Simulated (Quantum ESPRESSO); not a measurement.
**KI: density-of-states run (part 1 of 2)**

System: KI (Fm-3m, 2 atoms in the cell).
Method: Kohn-Sham DFT of a periodic cell, PBEsol with D3(BJ), PseudoDojo 0.4 SR PBEsol stringent, spin-polarised (Quantum ESPRESSO 7.5).

The structure derives from an entry of the Crystallography Open Database.

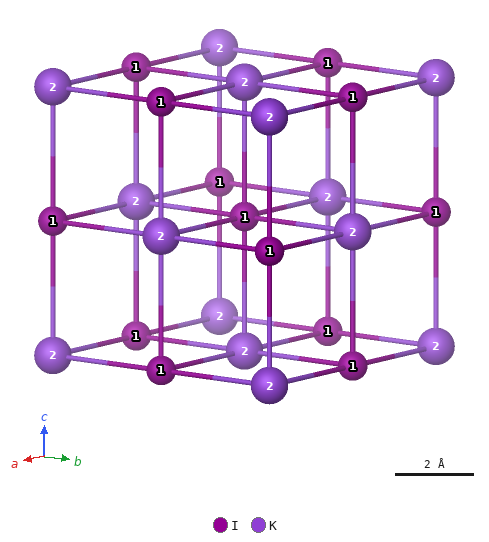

The input geometry (ball-and-stick view of the cell 4 times as large as that of the calculation, set on its symmetry axes, seen at an oblique angle; atoms are numbered from 1 in the order of the input). An atom can appear more than once, as a periodic image. Near neighbours in the periodic cell (some may lie outside the picture): I has 6 K at 3.53 Å; K has 6 I at 3.53 Å.

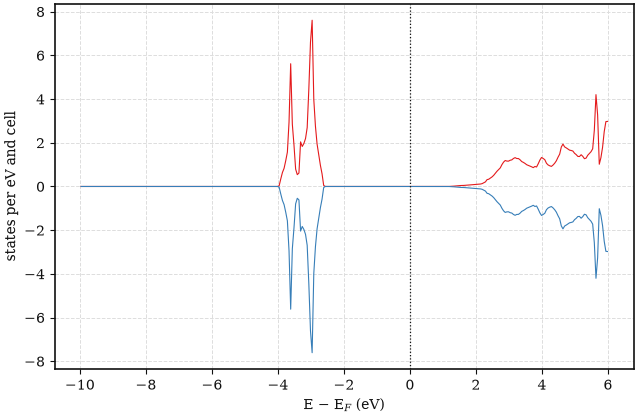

Density of states from the levels on the mesh of the run, whose fine structure reflects that mesh, with energies from the Fermi level of the run (spin down drawn downwards). At the top of the window the curve may fall because the computed bands end.

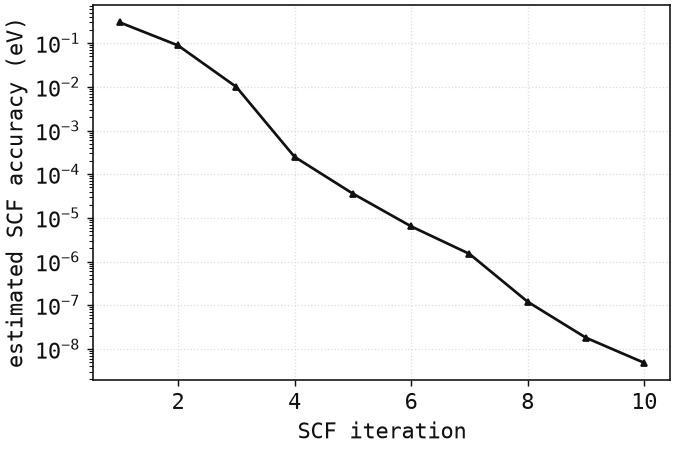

Convergence of the self-consistent field: estimated SCF accuracy against the iteration. The field takes 10 iterations in all.

The input that produced these results follows, with the program's output.

### The input
```
&CONTROL
  calculation = 'scf'
  prefix = 'pwscf'
  outdir = './tmp'
  pseudo_dir = './pseudo'
  tprnfor = .true.
  tstress = .true.
  disk_io = 'low'
/
&SYSTEM
  ibrav = 0
  A = 4.99609832
  nat = 2
  ntyp = 2
  ecutwfc = 90
  nbnd = 23
  occupations = 'smearing'
  smearing = 'mp'
  degauss = 0.00367493
  nspin = 2
  starting_magnetization(1) = 0.0294
  starting_magnetization(2) = 0
  vdw_corr = 'grimme-d3'
  dftd3_version = 4
/
&ELECTRONS
  conv_thr = 4d-10
  electron_maxstep = 120
  mixing_beta = 0.3
/
ATOMIC_SPECIES
I    126.9045 I.upf
K     39.0983 K.upf
CELL_PARAMETERS alat
   0.0000000000    0.7071067809    0.7071067809
   0.7071067809    0.0000000000    0.7071067809
   0.7071067809    0.7071067809    0.0000000000
ATOMIC_POSITIONS alat
I      0.7071067809    0.7071067809    0.7071067809
K      0.0000000000    0.0000000000    0.0000000000
K_POINTS automatic
5 5 5 0 0 0
```

### File pp_density.in
```
&INPUTPP
  prefix = 'pwscf'
  outdir = './tmp'
  filplot = 'density.dat'
  plot_num = 0
/
&PLOT
  nfile = 1
  filepp(1) = 'density.dat'
  iflag = 3
  output_format = 6
  fileout = 'density.cube'
/
```

### File pp_potential.in
```
&INPUTPP
  prefix = 'pwscf'
  outdir = './tmp'
  filplot = 'potential.dat'
  plot_num = 11
/
&PLOT
  nfile = 1
  filepp(1) = 'potential.dat'
  iflag = 3
  output_format = 6
  fileout = 'potential.cube'
/
```

### File pp_spin.in
```
&INPUTPP
  prefix = 'pwscf'
  outdir = './tmp'
  filplot = 'spin.dat'
  plot_num = 6
/
&PLOT
  nfile = 1
  filepp(1) = 'spin.dat'
  iflag = 3
  output_format = 6
  fileout = 'spin.cube'
/
```

### File pp_elf.in
```
&INPUTPP
  prefix = 'pwscf'
  outdir = './tmp'
  filplot = 'elf.dat'
  plot_num = 8
/
&PLOT
  nfile = 1
  filepp(1) = 'elf.dat'
  iflag = 3
  output_format = 6
  fileout = 'elf.cube'
/
```

### File nscf.in
```
&CONTROL
  calculation = 'nscf'
  prefix = 'pwscf'
  outdir = './tmp'
  pseudo_dir = './pseudo'
  disk_io = 'low'
/
&SYSTEM
  ibrav = 0
  A = 4.99609832
  nat = 2
  ntyp = 2
  ecutwfc = 90
  nbnd = 23
  occupations = 'tetrahedra_opt'
  nspin = 2
  starting_magnetization(1) = 0.0294
  starting_magnetization(2) = 0
  vdw_corr = 'grimme-d3'
  dftd3_version = 4
/
&ELECTRONS
  conv_thr = 1d-08
  electron_maxstep = 120
  mixing_beta = 0.3
  startingwfc = 'random'
/
ATOMIC_SPECIES
I    126.9045 I.upf
K     39.0983 K.upf
CELL_PARAMETERS alat
   0.0000000000    0.7071067809    0.7071067809
   0.7071067809    0.0000000000    0.7071067809
   0.7071067809    0.7071067809    0.0000000000
ATOMIC_POSITIONS alat
I      0.7071067809    0.7071067809    0.7071067809
K      0.0000000000    0.0000000000    0.0000000000
K_POINTS automatic
8 8 8 0 0 0
```

### File dos.in
```
&DOS
  prefix = 'pwscf'
  outdir = './tmp'
  fildos = 'dos.dat'
  Emin = -10
  Emax = 15
  DeltaE = 0.05
/
```

Command:
```bash
OMP_NUM_THREADS=1 pw.x -in pw.in > pw.out
OMP_NUM_THREADS=1 pp.x -in pp_density.in > pp_density.out
OMP_NUM_THREADS=1 pp.x -in pp_potential.in > pp_potential.out
OMP_NUM_THREADS=1 pp.x -in pp_spin.in > pp_spin.out
OMP_NUM_THREADS=1 pp.x -in pp_elf.in > pp_elf.out
OMP_NUM_THREADS=1 pw.x -in nscf.in > nscf.out
OMP_NUM_THREADS=1 dos.x -in dos.in > dos.out
```

### What the program printed
```
This program is part of the open-source Quantum ESPRESSO suite
     for quantum simulation of materials; please cite
         "P. Giannozzi et al., J. Phys.:Condens. Matter 21 395502 (2009);
         "P. Giannozzi et al., J. Phys.:Condens. Matter 29 465901 (2017);
         "P. Giannozzi et al., J. Chem. Phys. 152 154105 (2020);
          URL
     in publications or presentations arising from this work. More details at

     Message from routine setup:
     using ibrav=0 with symmetry is DISCOURAGED, use correct ibrav instead

     G-vector sticks info
     --------------------
     sticks:   dense  smooth     PW     G-vecs:    dense   smooth      PW
     Sum        2221    2221    613                68873    68873   10081

     Using Slab Decomposition

     bravais-lattice index     =            0
     lattice parameter (alat)  =       9.4413  a.u.
     unit-cell volume          =     595.0789 (a.u.)^3
     number of atoms/cell      =            2
     number of atomic types    =            2
     number of electrons       =        26.00
     number of Kohn-Sham states=           23
     kinetic-energy cutoff     =      90.0000  Ry
     charge density cutoff     =     360.0000  Ry
     scf convergence threshold =      4.0E-10
     mixing beta               =       0.3000
     number of iterations used =            8  plain     mixing
     Exchange-correlation= PBESOL
                           (   1   4  10   8   0   0   0)

     celldm(1)=   9.441258  celldm(2)=   0.000000  celldm(3)=   0.000000
     celldm(4)=   0.000000  celldm(5)=   0.000000  celldm(6)=   0.000000

     crystal axes: (cart. coord. in units of alat)
               a(1) = (   0.000000   0.707107   0.707107 )
               a(2) = (   0.707107   0.000000   0.707107 )
               a(3) = (   0.707107   0.707107   0.000000 )

     reciprocal axes: (cart. coord. in units 2 pi/alat)
               b(1) = ( -0.707107  0.707107  0.707107 )
               b(2) = (  0.707107 -0.707107  0.707107 )
               b(3) = (  0.707107  0.707107 -0.707107 )

     PseudoPot. # 1 for I  read from file:
     I.upf
     Pseudo is Norm-conserving + core correction, Zval = 17.0
     Generated using ONCVPSP code by D. R. Hamann
     Using radial grid of 1182 points,  6 beta functions with:
                l(1) =   0
                l(2) =   0
                l(3) =   1
                l(4) =   1
                l(5) =   2
                l(6) =   2

     PseudoPot. # 2 for K  read from file:
     K.upf
     Pseudo is Norm-conserving + core correction, Zval =  9.0
     Generated using ONCVPSP code by D. R. Hamann
     Using radial grid of 2250 points,  6 beta functions with:
                l(1) =   0
                l(2) =   0
                l(3) =   1
                l(4) =   1
                l(5) =   2
                l(6) =   2

     atomic species   valence    mass     pseudopotential
     I                17.00   126.90450     I ( 1.00)
     K                 9.00    39.09830     K ( 1.00)

     Starting magnetic structure
     atomic species   magnetization
     I               0.029
     K               0.000

     48 Sym. Ops., with inversion, found

   Cartesian axes

     site n.     atom                  positions (alat units)
         1        I      tau(   1) = (   0.7071068   0.7071068   0.7071068  )
         2        K      tau(   2) = (   0.0000000   0.0000000   0.0000000  )

     --------------------------------------------
     DFT-D3 Dispersion Correction (3-body terms):
     --------------------------------------------
       Reference C6 values for interpolation:

         atom   Coordination number   C6
         K          0.000          9967.00
         K          0.977           676.04
         I          0.000           703.93
         I          0.997           717.00

       Values used:

         atom   Coordination number  R0_AB[au]  C6      C8
         I          5.753            3.532    717.00  65856.01
         K          8.994            4.007    676.04 129074.98

         Molecular C6 ( Ry / a.u.^6 ) =      2705.92

     number of k points=    10  Methfessel-Paxton smearing, width (Ry)=  0.0037
                       cart. coord. in units 2pi/alat
        k(    1) = (   0.0000000   0.0000000   0.0000000), wk =   0.0080000
        k(    2) = (   0.1414214   0.1414214  -0.1414214), wk =   0.0640000
        k(    3) = (   0.2828427   0.2828427  -0.2828427), wk =   0.0640000
        k(    4) = (   0.2828427  -0.0000000   0.0000000), wk =   0.0480000
        k(    5) = (   0.4242641   0.1414214  -0.1414214), wk =   0.1920000
        k(    6) = (  -0.1414214  -0.4242641   0.4242641), wk =   0.1920000
        k(    7) = (   0.0000000  -0.2828427   0.2828427), wk =   0.0960000
        k(    8) = (   0.5656854  -0.0000000   0.0000000), wk =   0.0480000
        k(    9) = (   0.0000000  -0.5656854   0.5656854), wk =   0.0960000
        k(   10) = (  -0.1414214  -0.4242641   0.7071068), wk =   0.1920000

     Dense  grid:    68873 G-vectors     FFT dimensions: (  60,  60,  60)

     Generating pointlists ...
     new r_m :   0.2917 (alat units)  2.7538 (a.u.) for type    1
     new r_m :   0.2917 (alat units)  2.7538 (a.u.) for type    2

     Initial potential from superposition of free atoms

     starting charge      25.9809, renormalised to      26.0000
     Starting wfcs are   14 randomized atomic wfcs +    9 random wfcs

     Self-consistent Calculation

     iteration #  1     ecut=    90.00 Ry     beta= 0.30
     Davidson diagonalization with overlap
     ethr =  1.00E-02,  avg # of iterations =  7.7

     Threshold (ethr) on eigenvalues was too large:
     Diagonalizing with lowered threshold

     Davidson diagonalization with overlap
     ethr =  8.64E-05,  avg # of iterations =  5.2

     total energy              =    -308.29331564 Ry
     estimated scf accuracy    <       0.02190835 Ry

     total magnetization       =     0.00 Bohr mag/cell
     absolute magnetization    =     0.03 Bohr mag/cell

     iteration #  2     ecut=    90.00 Ry     beta= 0.30
     Davidson diagonalization with overlap
     ethr =  8.43E-05,  avg # of iterations =  1.4

     total energy              =    -308.29426249 Ry
     estimated scf accuracy    <       0.00656387 Ry

     total magnetization       =     0.00 Bohr mag/cell
     absolute magnetization    =     0.03 Bohr mag/cell

     iteration #  3     ecut=    90.00 Ry     beta= 0.30
     Davidson diagonalization with overlap
     ethr =  2.52E-05,  avg # of iterations =  4.3

     total energy              =    -308.29532617 Ry
     estimated scf accuracy    <       0.00076450 Ry

     total magnetization       =    -0.00 Bohr mag/cell
     absolute magnetization    =     0.01 Bohr mag/cell

     iteration #  4     ecut=    90.00 Ry     beta= 0.30
     Davidson diagonalization with overlap
     c_bands:  1 eigenvalues not converged
     ethr =  2.94E-06,  avg # of iterations =  6.3

     total energy              =    -308.29541333 Ry
     estimated scf accuracy    <       0.00001874 Ry

     total magnetization       =    -0.00 Bohr mag/cell
     absolute magnetization    =     0.00 Bohr mag/cell

     iteration #  5     ecut=    90.00 Ry     beta= 0.30
     Davidson diagonalization with overlap
     ethr =  7.21E-08,  avg # of iterations =  2.0

     total energy              =    -308.29541663 Ry
     estimated scf accuracy    <       0.00000268 Ry

     total magnetization       =    -0.00 Bohr mag/cell
     absolute magnetization    =     0.00 Bohr mag/cell

     iteration #  6     ecut=    90.00 Ry     beta= 0.30
     Davidson diagonalization with overlap
     ethr =  1.03E-08,  avg # of iterations =  2.0

     total energy              =    -308.29541743 Ry
     estimated scf accuracy    <       0.00000047 Ry

     total magnetization       =    -0.00 Bohr mag/cell
     absolute magnetization    =     0.00 Bohr mag/cell

     iteration #  7     ecut=    90.00 Ry     beta= 0.30
     Davidson diagonalization with overlap
     ethr =  1.81E-09,  avg # of iterations =  2.0

     total energy              =    -308.29541747 Ry
     estimated scf accuracy    <       0.00000011 Ry

     total magnetization       =     0.00 Bohr mag/cell
     absolute magnetization    =     0.00 Bohr mag/cell

     iteration #  8     ecut=    90.00 Ry     beta= 0.30
     Davidson diagonalization with overlap
     ethr =  4.09E-10,  avg # of iterations =  1.9

     total energy              =    -308.29541749 Ry
     estimated scf accuracy    <          8.9E-09 Ry

     total magnetization       =    -0.00 Bohr mag/cell
     absolute magnetization    =     0.00 Bohr mag/cell

     iteration #  9     ecut=    90.00 Ry     beta= 0.30
     Davidson diagonalization with overlap
     ethr =  3.42E-11,  avg # of iterations =  2.2

     total energy              =    -308.29541749 Ry
     estimated scf accuracy    <          1.3E-09 Ry

     total magnetization       =    -0.00 Bohr mag/cell
     absolute magnetization    =     0.00 Bohr mag/cell

     iteration # 10     ecut=    90.00 Ry     beta= 0.30
     Davidson diagonalization with overlap
     ethr =  5.02E-12,  avg # of iterations =  2.1

     Magnetic moment per site  (integrated on atomic sphere of radius R)
     atom   1 (R=0.292)  charge= 16.0323  magn=  0.0000
     atom   2 (R=0.292)  charge=  8.0645  magn= -0.0000

     End of self-consistent calculation

 ------ SPIN UP ------------

          k = 0.0000 0.0000 0.0000 (  8609 PWs)   bands (ev):
```

The Quantum ESPRESSO run behind this (2 atoms in its input) needed 3.9 min of wall time on one thread of Arm Neoverse V2. The host was shared with other jobs.
